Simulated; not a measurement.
**Run report: B3CN3O, geometry relaxation (part 1 of 2)**

The run: geometry relaxation of B3CN3O (slab, 8 atoms in the cell). Method and program: DFT PBE+D3(BJ), scalar-relativistic, plane waves, PAW, no spin polarisation.

The structure derives from an entry of the Crystallography Open Database. The input holds or restrains some coordinates. Forces given for the steps count only the free coordinates. It belongs to a series of runs on one base structure; here: CO put at a top N site.

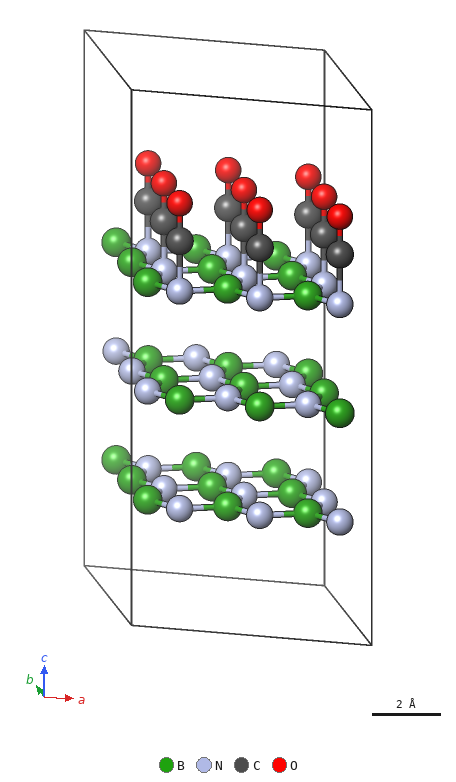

Fig. 1: The starting structure (ball-and-stick view of the 3 × 3 repeat of the cell, with the vacuum cut short, seen slightly off an axis). An atom can appear more than once, as a periodic image.

## Results in brief

```csv
quantity,value
outcome,converged under the restraints of the input
electrons treated,34
free energy,−2443.6233 eV
"work function, top face",5.62 eV
"work function, bottom face",5.77 eV
Fermi energy,−0.344 eV
gap on the k-point mesh,0.06 eV
final volume,145.63 Å³
work function (upper face),5.62 eV
"largest force (length of the vector) at the end, held atoms and coordinates included",0.026 eV/Å
hardware,"1 thread of Intel Xeon (Granite Rapids), 32 GiB of memory available, shared host"
wall time,85 s
peak memory,0.45 GiB
```

## Remarks

Notes on the run: the exchange-correlation potential is rough where the density is thin.

## The input
```yaml
crystal:
  lattice:
    - [2.5064380638, 0.0, 0.0]
    - [-1.2532190319, 2.1706390363, 0.0]
    - [0.0, 0.0, 26.7668480153]
  atoms:
    - { symbol: B, position: [0.3333333333, 0.6666666667, 0.3175570016] }
    - { symbol: "N", position: [0.6666666667, 0.3333333333, 0.3175570016] }
    - { symbol: B, position: [0.6666666667, 0.3333333333, 0.4411585556] }
    - { symbol: "N", position: [0.3333333333, 0.6666666667, 0.4411585556] }
    - { symbol: B, position: [0.3333333333, 0.6666666667, 0.5647601095] }
    - { symbol: "N", position: [0.6666666667, 0.3333333333, 0.5647601095] }
    - { symbol: C, position: [0.6666666667, 0.3333333333, 0.6215467733] }
    - { symbol: O, position: [0.6666666667, 0.3333333333, 0.6645103677] }
basis:
  ecutwfc: 420
kpoints:
  mp_grid: { grid: [12, 12, 1] }
hamiltonian:
  xc: pbe
  dispersion: d3bj
scf:
  occupations: { method: gaussian, width: 0.05 }
output:
  forces: true
  eigenvalues: true
  write_density: true
  write_potential: true
  elf: true
  volumetric_format: npy
relax:
  adjacent_minimum: "off"
  f_tol: 0.03
  max_steps: 70
  constraints: [{ sites: [0, 1] }]
efield:
  axis: 3
  dipole_correction: true
  ramp_width: 0.04
```

Run as:
```bash
dft run input.yaml --threads 1 --pin off --max-ram 2560MiB --backend cpu --events-out ev --progress --plain --runs-dir out
```

## What the program printed
```
Engine: dft, x86_64-unknown-linux-gnu
Pseudopotentials: kind: paw
Pseudopotential: B, paw, valence charge 3, recommended cutoff 420 eV (normal), B.paw
Pseudopotential: N, paw, valence charge 5, recommended cutoff 420 eV (normal), N.paw
Pseudopotential: C, paw, valence charge 4, recommended cutoff 420 eV (normal), C.paw
Pseudopotential: O, paw, valence charge 6, recommended cutoff 420 eV (normal), O.paw
Functional definition: PBE
  parameter kappa = 0.804
  parameter beta = 0.06672455060314922
  exchange = pbe_x(kappa = kappa, mu = beta*pi^2/3)
  correlation = pbe_c(beta = beta)
Crystal: 8 atoms, lattice volume = 145.627 Å³
Basis set: ecut = 420 eV, 2831 PW (Γ), exchange–correlation on 36×36×360 points (8 copies of the dense FFT grid, shifted against one another)
Bands: 25, of which v1, the nominal top of the filled ones, is band 17 counted from 1 (16 counted from 0)
Symmetry: 6 space group operations
Space group: P3m1 (ITA 156), of the structure as read, at distance tolerance 5.3e-5 Å
k-points: 19 of 144 (time reversal used)
Non-local potential: B, projectors of the file, l = 0: 2, l = 1: 2, l = 2: 1
Non-local potential: N, projectors of the file, l = 0: 2, l = 1: 2, l = 2: 1
Non-local potential: C, projectors of the file, l = 0: 2, l = 1: 2, l = 2: 1
Non-local potential: O, projectors of the file, l = 0: 2, l = 1: 2, l = 2: 1
PAW form: soft (Blöchl's): semilocal exchange-correlation on the pseudo side does not see the compensation charge
PAW one-centre angular grid: B, 110 points (default); XC on 64 Gauss nodes
PAW one-centre angular grid: N, 110 points (default); XC on 64 Gauss nodes
PAW one-centre angular grid: C, 110 points (default); XC on 64 Gauss nodes
PAW one-centre angular grid: O, 110 points (default); XC on 64 Gauss nodes
Initial density: superposition of atomic densities (neutral atoms: chi_scale 0, normalization atom), corrected by the library's trained network
Initial wavefunctions: pseudopotential atomic-orbital guess
Functional: x = pbe(κ = 0.804, μ = 0.2195149727645171), c = pbe(β = 0.06672455060314922)
SCF iter   1: F=—  HF=-2439.510591 eV  |F-HF|=—  |Δ(HF+E_count)|=         —  Δρ=8.51e-3  dr2=4.90e-1  ethr=1.77e-3  p=-0.014 e·Å  D=-1.73e-2 V/Å  ΔV_dip=0.46 eV  dr2_dipole=1.61e-1  V_vac-E_F(+/−)=5.27/4.81 eV  ⟨swp⟩=8.7  Hψ=2901  notcnv=0  defer=12
efield: sawtooth ramp at fractional position 0.9710 (placed from the atoms, in the widest stretch of the axis that holds none; the zero of the levels goes with the place), width 0.0400; the density the first Hamiltonian is built on has a dipole p = -0.014 e·Å; the dipole correction subtracts the counter field D = -1.73e-2 V/Å, which shifts the + side's vacuum level by +0.46 eV against the − side's; the planar-averaged density in the ramp window peaks in size at 4.1e-5 e/Å³
preconditioner: auto → LDOS  [insulator: Δε(μ)=0.458 eV  Ē_g=15.307 eV  σ=0.050 eV  W_gap=0.87  n_scr=18 (ndim 8)  ℏωp=17.9 eV  f_vac=0.541  D(μ)=1.36/eV (n_scr^D=10)  ε∞_Penn≈2.4  β→1.0]
SCF iter   2: F=—  HF=-2439.409781 eV  |F-HF|=—  |Δ(HF+E_count)|=   1.01e-1  Δρ=3.86e-3  dr2=7.08e-2  ethr=1.44e-3  p=-0.105 e·Å  D=-1.30e-1 V/Å  ΔV_dip=3.49 eV  dr2_dipole=6.95e-3  V_vac-E_F(+/−)=6.31/2.82 eV  ⟨swp⟩=2.6  Hψ=761  notcnv=0  defer=45
SCF iter   3: F=—  HF=-2439.406848 eV  |F-HF|=—  |Δ(HF+E_count)|=   2.93e-3  Δρ=3.76e-3  dr2=3.30e-2  ethr=2.08e-4  p=-0.096 e·Å  D=-1.20e-1 V/Å  ΔV_dip=3.21 eV  dr2_dipole=7.11e-3  V_vac-E_F(+/−)=6.32/3.11 eV  ⟨swp⟩=3.3  Hψ=1024  notcnv=0  defer=44
SCF iter   4: F=—  HF=-2439.398399 eV  |F-HF|=—  |Δ(HF+E_count)|=   8.45e-3  Δρ=1.31e-3  dr2=5.43e-3  ethr=9.70e-5  p=-0.128 e·Å  D=-1.60e-1 V/Å  ΔV_dip=4.27 eV  dr2_dipole=4.83e-4  V_vac-E_F(+/−)=6.38/2.10 eV  ⟨swp⟩=3.2  Hψ=927  notcnv=0  defer=44
SCF iter   5: F=—  HF=-2439.397076 eV  |F-HF|=—  |Δ(HF+E_count)|=   1.32e-3  Δρ=4.01e-4  dr2=2.57e-4  ethr=1.60e-5  p=-0.120 e·Å  D=-1.49e-1 V/Å  ΔV_dip=3.98 eV  dr2_dipole=5.43e-6  V_vac-E_F(+/−)=6.38/2.40 eV  ⟨swp⟩=2.2  Hψ=845  notcnv=0  defer=45
SCF iter   6: F=—  HF=-2439.397062 eV  |F-HF|=—  |Δ(HF+E_count)|=   1.45e-5  Δρ=1.05e-4  dr2=1.67e-5  ethr=6.62e-8  p=-0.120 e·Å  D=-1.49e-1 V/Å  ΔV_dip=3.98 eV  dr2_dipole=1.66e-6  V_vac-E_F(+/−)=6.37/2.39 eV  ⟨swp⟩=22.6  Hψ=6261  notcnv=0
SCF iter   7: F=-2439.397081 eV  HF=-2439.397076 eV  |F-HF|=4.70e-6  |Δ(HF+E_count)|=   1.41e-5  Δρ=4.01e-5  dr2=1.63e-6  ethr=4.91e-8  p=-0.119 e·Å  D=-1.48e-1 V/Å  ΔV_dip=3.96 eV  dr2_dipole=9.43e-8  V_vac-E_F(+/−)=6.36/2.41 eV  ⟨swp⟩=17.7  Hψ=4740  notcnv=0
WARN: dispersion: an atom stands within reach of a switch of its C6 between two reference coordination numbers of its element: through that C6 alone, e_disp changes by 0.025 eV or more while the distances to its neighbours run over a stretch of 0.05 Å that contains this geometry (sites counted from 0 in the run's list of atoms or, in a supercell that it derives, in that cell's: here a list of 8) — site 6 (C): coordination number 3.387 (about 3.06 to 3.72 with every neighbour 0.05 Å farther or nearer), switch near 3.492 between the references 2.999 (weight 0.69) and 3.984 (weight 0.31), e_disp changing by some 0.03 eV. This is how the published method behaves, and the energy and the forces stay consistent. Where you compare this geometry's total energy with another's, compare their components.e_disp too, and, where the geometries are yours to choose, keep both on one side of the switch, which a site's coordination number tells: a relaxation that ends in reach of it can search the other side under relax.adjacent_minimum: search, except where no move that the cell, the constraints and the symmetry allow carries the atom there
SCF 1 converged in 7 iterations: F = -2439.397081 eV  dr2 = 1.63e-6
  greatest PAW one-centre occupation: 0.896 electrons in one spin orbital (limit 2), on the O atom at site 7 (counted from 0), in its partial waves of l = 0
relax step   1: F+E_penalty+E_count = -2439.39708070 eV  Δ(F+E_penalty+E_count) = +0.000e0 eV  max|allowed force component| = 3.521e0 eV/Å  Δτ_max = 0.0000 Å  (7 SCF iters, dr2 threshold 2.25e-5 eV, accepted)
Initial density: handed on by an earlier stage of this run
Initial wavefunctions: those handed on with the density
iter 1 solved again at ethr=2.88e-3 eV; its pass at ethr=3.10e-3 eV (dr2=9.79e-1 eV) is discarded
SCF iter   1: F=—  HF=-2439.889726 eV  |F-HF|=—  |Δ(HF+E_count)|=         —  Δρ=2.85e-2  dr2=9.89e-1  ethr=2.88e-3  p=-0.119 e·Å  D=-1.48e-1 V/Å  ΔV_dip=3.96 eV  dr2_dipole=2.43e-4  V_vac-E_F(+/−)=6.41/2.45 eV  ⟨swp⟩=1.0  Hψ=2577  notcnv=0  defer=11
efield: sawtooth ramp at fractional position 0.9710 (handed on by an earlier solve), width 0.0400; the density the first Hamiltonian is built on has a dipole p = -0.119 e·Å; the dipole correction subtracts the counter field D = -1.48e-1 V/Å, which shifts the + side's vacuum level by +3.96 eV against the − side's; the planar-averaged density in the ramp window peaks in size at 6.7e-7 e/Å³
preconditioner: auto → Resta (q_TF=auto, 2.141 Å⁻¹)  ε∞=2.4  [insulator: Δε(μ)=0.267 eV  Ē_g=15.197 eV  σ=0.050 eV  W_gap=1.00  n_scr=18 (ndim 8)  ℏωp=17.9 eV  f_vac=0.533  D(μ)=0.00/eV (n_scr^D=0)  ε∞_Penn≈2.4  vacuum switching on, ρ_ref=1.7e-2 e/Å³]
SCF iter   2: F=—  HF=-2439.708364 eV  |F-HF|=—  |Δ(HF+E_count)|=   1.81e-1  Δρ=1.81e-2  dr2=7.20e-1  ethr=2.88e-3  p=-0.124 e·Å  D=-1.54e-1 V/Å  ΔV_dip=4.12 eV  dr2_dipole=7.26e-2  V_vac-E_F(+/−)=7.03/2.91 eV  ⟨swp⟩=2.7  Hψ=830  notcnv=0  defer=10
preconditioner: auto → LDOS  [insulator: Δε(μ)=0.201 eV  Ē_g=15.136 eV  σ=0.050 eV  W_gap=1.00  n_scr=18 (ndim 8)  ℏωp=17.9 eV  f_vac=0.533  D(μ)=0.05/eV (n_scr^D=2)  ε∞_Penn≈2.4  β→1.0]
SCF iter   3: F=—  HF=-2439.675490 eV  |F-HF|=—  |Δ(HF+E_count)|=   3.29e-2  Δρ=8.17e-3  dr2=1.88e-1  ethr=2.12e-3  p=-0.094 e·Å  D=-1.16e-1 V/Å  ΔV_dip=3.11 eV  dr2_dipole=3.08e-2  V_vac-E_F(+/−)=6.52/3.41 eV  ⟨swp⟩=2.4  Hψ=898  notcnv=0  defer=43
SCF iter   4: F=—  HF=-2439.649265 eV  |F-HF|=—  |Δ(HF+E_count)|=   2.62e-2  Δρ=2.59e-3  dr2=2.99e-2  ethr=5.54e-4  p=-0.129 e·Å  D=-1.60e-1 V/Å  ΔV_dip=4.29 eV  dr2_dipole=3.07e-4  V_vac-E_F(+/−)=6.60/2.31 eV  ⟨swp⟩=2.6  Hψ=883  notcnv=0  defer=45
SCF iter   5: F=—  HF=-2439.645441 eV  |F-HF|=—  |Δ(HF+E_count)|=   3.82e-3  Δρ=1.06e-3  dr2=3.07e-3  ethr=8.80e-5  p=-0.120 e·Å  D=-1.49e-1 V/Å  ΔV_dip=3.98 eV  dr2_dipole=2.38e-4  V_vac-E_F(+/−)=6.62/2.64 eV  ⟨swp⟩=2.1  Hψ=743  notcnv=0  defer=45
SCF iter   6: F=—  HF=-2439.645215 eV  |F-HF|=—  |Δ(HF+E_count)|=   2.25e-4  Δρ=3.09e-4  dr2=2.93e-4  ethr=9.04e-6  p=-0.122 e·Å  D=-1.51e-1 V/Å  ΔV_dip=4.05 eV  dr2_dipole=7.34e-6  V_vac-E_F(+/−)=6.63/2.58 eV  ⟨swp⟩=2.1  Hψ=731  notcnv=0  defer=46
SCF iter   7: F=-2439.645164 eV  HF=-2439.645161 eV  |F-HF|=3.34e-6  |Δ(HF+E_count)|=   5.43e-5  Δρ=7.61e-5  dr2=5.89e-6  ethr=2.94e-7  p=-0.120 e·Å  D=-1.49e-1 V/Å  ΔV_dip=3.99 eV  dr2_dipole=1.03e-7  V_vac-E_F(+/−)=6.63/2.65 eV  ⟨swp⟩=22.2  Hψ=5575  notcnv=0
SCF 2 converged in 7 iterations: F = -2439.645164 eV  dr2 = 5.89e-6
  greatest PAW one-centre occupation: 0.893 electrons in one spin orbital (limit 2), on the O atom at site 7 (counted from 0), in its partial waves of l = 0
relax step   2: F+E_penalty+E_count = -2439.64516428 eV  Δ(F+E_penalty+E_count) = -2.481e-1 eV  max|allowed force component| = 2.820e0 eV/Å  Δτ_max = 0.1949 Å  (7 SCF iters, dr2 threshold 1.00e-4 eV, accepted)
[... from here on the SCF iterations and repeated set-up lines of each step are left out, up to the last step ...]
SCF 3 converged in 7 iterations: F = -2440.530522 eV  dr2 = 7.93e-6
relax step   3: F+E_penalty+E_count = -2440.53052205 eV  Δ(F+E_penalty+E_count) = -8.854e-1 eV  max|allowed force component| = 7.109e0 eV/Å  Δτ_max = 0.1947 Å  (7 SCF iters, dr2 threshold 1.00e-4 eV, accepted)
SCF 4 converged in 10 iterations: F = -2442.104065 eV  dr2 = 1.08e-5
relax step   4: F+E_penalty+E_count = -2442.10406491 eV  Δ(F+E_penalty+E_count) = -1.574e0 eV  max|allowed force component| = 7.755e0 eV/Å  Δτ_max = 0.1947 Å  (10 SCF iters, dr2 threshold 1.00e-4 eV, accepted)
SCF 5 converged in 10 iterations: F = -2443.154923 eV  dr2 = 7.55e-5
relax step   5: F+E_penalty+E_count = -2443.15492315 eV  Δ(F+E_penalty+E_count) = -1.051e0 eV  max|allowed force component| = 3.408e0 eV/Å  Δτ_max = 0.1948 Å  (10 SCF iters, dr2 threshold 1.00e-4 eV, accepted)
SCF 6 converged in 7 iterations: F = -2443.445422 eV  dr2 = 1.97e-5
relax step   6: F+E_penalty+E_count = -2443.44542209 eV  Δ(F+E_penalty+E_count) = -2.905e-1 eV  max|allowed force component| = 8.614e-1 eV/Å  Δτ_max = 0.1896 Å  (7 SCF iters, dr2 threshold 1.00e-4 eV, accepted)
SCF 7 converged in 6 iterations: F = -2443.535261 eV  dr2 = 2.99e-5
relax step   7: F+E_penalty+E_count = -2443.53526064 eV  Δ(F+E_penalty+E_count) = -8.984e-2 eV  max|allowed force component| = 1.137e0 eV/Å  Δτ_max = 0.2000 Å  (6 SCF iters, dr2 threshold 4.74e-5 eV, accepted)
SCF 8 converged in 7 iterations: F = -2443.575764 eV  dr2 = 1.20e-5
relax step   8: F+E_penalty+E_count = -2443.57576394 eV  Δ(F+E_penalty+E_count) = -4.050e-2 eV  max|allowed force component| = 1.534e0 eV/Å  Δτ_max = 0.2000 Å  (7 SCF iters, dr2 threshold 8.26e-5 eV, accepted)
SCF 9 converged in 6 iterations: F = -2443.596010 eV  dr2 = 1.15e-5
relax step   9: F+E_penalty+E_count = -2443.59600957 eV  Δ(F+E_penalty+E_count) = -2.025e-2 eV  max|allowed force component| = 3.049e-1 eV/Å  Δτ_max = 0.1234 Å  (6 SCF iters, dr2 threshold 1.00e-4 eV, accepted)
SCF 10 converged in 11 iterations: F = -2443.609566 eV  dr2 = 8.90e-11
relax step  10: F+E_penalty+E_count = -2443.60956572 eV  Δ(F+E_penalty+E_count) = -1.356e-2 eV  max|allowed force component| = 8.071e-2 eV/Å  Δτ_max = 0.2000 Å  (11 SCF iters, dr2 threshold 5.81e-6 eV, accepted)
SCF 11 converged in 11 iterations: F = -2443.617579 eV  dr2 = 3.92e-9
relax step  11: F+E_penalty+E_count = -2443.61757949 eV  Δ(F+E_penalty+E_count) = -8.014e-3 eV  max|allowed force component| = 7.218e-2 eV/Å  Δτ_max = 0.1982 Å  (11 SCF iters, accepted)
SCF 12 converged in 11 iterations: F = -2443.621551 eV  dr2 = 7.85e-9
relax step  12: F+E_penalty+E_count = -2443.62155091 eV  Δ(F+E_penalty+E_count) = -3.971e-3 eV  max|allowed force component| = 4.955e-2 eV/Å  Δτ_max = 0.1952 Å  (11 SCF iters, accepted)
SCF 13 converged in 10 iterations: F = -2443.622747 eV  dr2 = 2.17e-8
relax step  13: F+E_penalty+E_count = -2443.62274732 eV  Δ(F+E_penalty+E_count) = -1.196e-3 eV  max|allowed force component| = 3.011e-2 eV/Å  Δτ_max = 0.0877 Å  (10 SCF iters, dr2 threshold 1.16e-6 eV, accepted)
SCF 14 converged in 10 iterations: F = -2443.623056 eV  dr2 = 3.20e-9
relax step  14: F+E_penalty+E_count = -2443.62305611 eV  Δ(F+E_penalty+E_count) = -3.088e-4 eV  max|allowed force component| = 8.038e-2 eV/Å  Δτ_max = 0.0732 Å  (10 SCF iters, accepted)
SCF 15 converged in 11 iterations: F = -2443.623228 eV  dr2 = 9.46e-12
relax step  15: F+E_penalty+E_count = -2443.62322819 eV  Δ(F+E_penalty+E_count) = -1.721e-4 eV  max|allowed force component| = 3.026e-2 eV/Å  Δτ_max = 0.0361 Å  (11 SCF iters, dr2 threshold 2.39e-6 eV, accepted)
SCF iter   1: F=—  HF=-2443.624683 eV  |F-HF|=—  |Δ(HF+E_count)|=         —  Δρ=2.15e-3  dr2=5.22e-3  ethr=1.57e-4  p=0.004 e·Å  D=5.56e-3 V/Å  ΔV_dip=-0.15 eV  dr2_dipole=5.63e-5  V_vac-E_F(+/−)=5.62/5.77 eV  ⟨swp⟩=2.7  Hψ=1236  notcnv=0  defer=50
efield: sawtooth ramp at fractional position 0.9710 (handed on by an earlier solve), width 0.0400; the density the first Hamiltonian is built on has a dipole p = 0.004 e·Å; the dipole correction subtracts the counter field D = 5.56e-3 V/Å, which shifts the + side's vacuum level by -0.15 eV against the − side's; the planar-averaged density in the ramp window peaks in size at 4.7e-6 e/Å³
preconditioner: auto → LDOS  [insulator: Δε(μ)=0.060 eV  Ē_g=14.526 eV  σ=0.050 eV  W_gap=0.60  n_scr=18 (ndim 8)  ℏωp=17.8 eV  f_vac=0.465  D(μ)=0.54/eV (n_scr^D=6)  ε∞_Penn≈2.5  β→1.0]
SCF iter   2: F=—  HF=-2443.625166 eV  |F-HF|=—  |Δ(HF+E_count)|=   4.83e-4  Δρ=1.21e-3  dr2=6.82e-3  ethr=1.53e-5  p=0.005 e·Å  D=6.09e-3 V/Å  ΔV_dip=-0.16 eV  dr2_dipole=3.25e-4  V_vac-E_F(+/−)=5.62/5.79 eV  ⟨swp⟩=2.3  Hψ=953  notcnv=0  defer=50
SCF iter   3: F=—  HF=-2443.623398 eV  |F-HF|=—  |Δ(HF+E_count)|=   1.77e-3  Δρ=2.52e-4  dr2=2.93e-4  ethr=1.53e-5  p=0.005 e·Å  D=6.49e-3 V/Å  ΔV_dip=-0.17 eV  dr2_dipole=2.77e-5  V_vac-E_F(+/−)=5.62/5.79 eV  ⟨swp⟩=2.0  Hψ=736  notcnv=0  defer=50
SCF iter   4: F=—  HF=-2443.623322 eV  |F-HF|=—  |Δ(HF+E_count)|=   7.64e-5  Δρ=7.68e-5  dr2=2.57e-5  ethr=8.62e-7  p=0.004 e·Å  D=5.44e-3 V/Å  ΔV_dip=-0.15 eV  dr2_dipole=6.31e-8  V_vac-E_F(+/−)=5.62/5.77 eV  ⟨swp⟩=2.0  Hψ=707  notcnv=0  defer=50
SCF iter   5: F=—  HF=-2443.623306 eV  |F-HF|=—  |Δ(HF+E_count)|=   1.60e-5  Δρ=1.96e-5  dr2=1.36e-6  ethr=7.56e-8  p=0.005 e·Å  D=5.78e-3 V/Å  ΔV_dip=-0.15 eV  dr2_dipole=4.47e-7  V_vac-E_F(+/−)=5.62/5.77 eV  ⟨swp⟩=2.0  Hψ=636  notcnv=0  defer=50
SCF iter   6: F=—  HF=-2443.623306 eV  |F-HF|=—  |Δ(HF+E_count)|=   1.42e-7  Δρ=7.72e-6  dr2=4.29e-7  ethr=4.00e-9  p=0.005 e·Å  D=5.70e-3 V/Å  ΔV_dip=-0.15 eV  dr2_dipole=1.68e-7  V_vac-E_F(+/−)=5.62/5.77 eV  ⟨swp⟩=2.1  Hψ=704  notcnv=0  defer=50
iter 7 did not close the SCF: its close was put off until two iterations running show no level that it waits for move by more than its bar (scf_convergence_deferred on its scf_iter line)
SCF iter   7: F=-2443.623306 eV  HF=-2443.623306 eV  |F-HF|=2.27e-8  |Δ(HF+E_count)|=   1.14e-7  Δρ=2.72e-6  dr2=6.73e-8  ethr=2.94e-10  p=0.005 e·Å  D=5.69e-3 V/Å  ΔV_dip=-0.15 eV  dr2_dipole=4.17e-8  V_vac-E_F(+/−)=5.62/5.77 eV  ⟨swp⟩=13.9  Hψ=3716  notcnv=0
iter 8 did not close the SCF: its close was put off until two iterations running show no level that it waits for move by more than its bar (scf_convergence_deferred on its scf_iter line)
SCF iter   8: F=-2443.623306 eV  HF=-2443.623306 eV  |F-HF|=1.89e-8  |Δ(HF+E_count)|=   4.26e-8  Δρ=1.71e-6  dr2=8.69e-9  ethr=1.98e-10  p=0.005 e·Å  D=5.66e-3 V/Å  ΔV_dip=-0.15 eV  dr2_dipole=2.12e-9  V_vac-E_F(+/−)=5.62/5.77 eV  ⟨swp⟩=9.2  Hψ=3102  notcnv=0
SCF iter   9: F=-2443.623306 eV  HF=-2443.623306 eV  |F-HF|=9.36e-9  |Δ(HF+E_count)|=   1.72e-8  Δρ=4.34e-7  dr2=5.64e-10  ethr=2.56e-11  p=0.005 e·Å  D=5.66e-3 V/Å  ΔV_dip=-0.15 eV  dr2_dipole=6.75e-11  V_vac-E_F(+/−)=5.62/5.77 eV  ⟨swp⟩=7.9  Hψ=2940  notcnv=0
SCF 16 converged in 9 iterations: F = -2443.623306 eV  dr2 = 5.64e-10
relax step  16: F+E_penalty+E_count = -2443.62330633 eV  Δ(F+E_penalty+E_count) = -7.814e-5 eV  max|allowed force component| = 2.461e-3 eV/Å  Δτ_max = 0.0166 Å  (9 SCF iters, accepted)
```

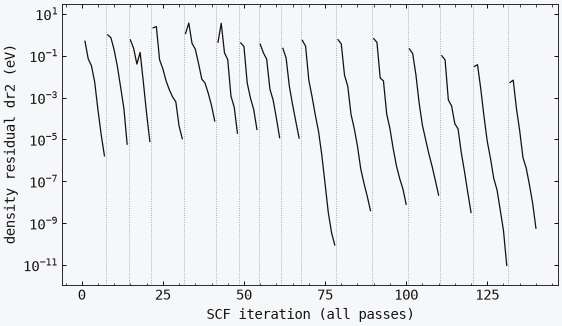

Fig. 2: Convergence of the self-consistent field: density residual dr2 against the SCF iteration. The dotted lines part the SCF passes of the relaxation: geometry steps, rejected trials and re-solves on a re-selected basis. The 16 passes take 6 to 11 iterations each, 140 in all.

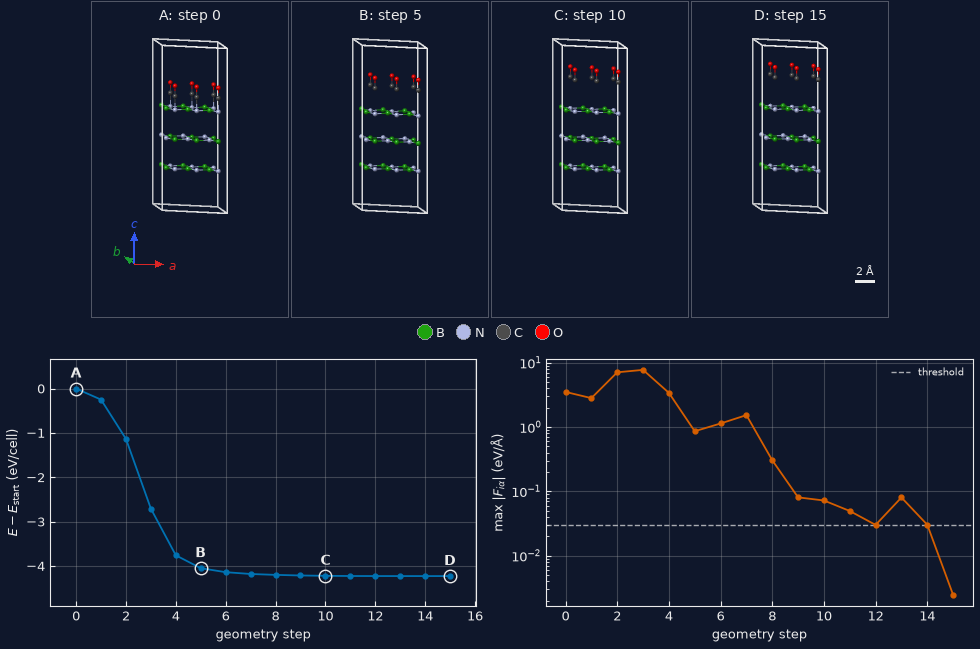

Fig. 3: Frames of the restrained relaxation (ball-and-stick view of the 3 × 2 repeat of the cell, with the vacuum cut short, seen slightly off an axis) above the curves, on which the letters mark them (the first geometry is step 0 here and step 1 in the log).
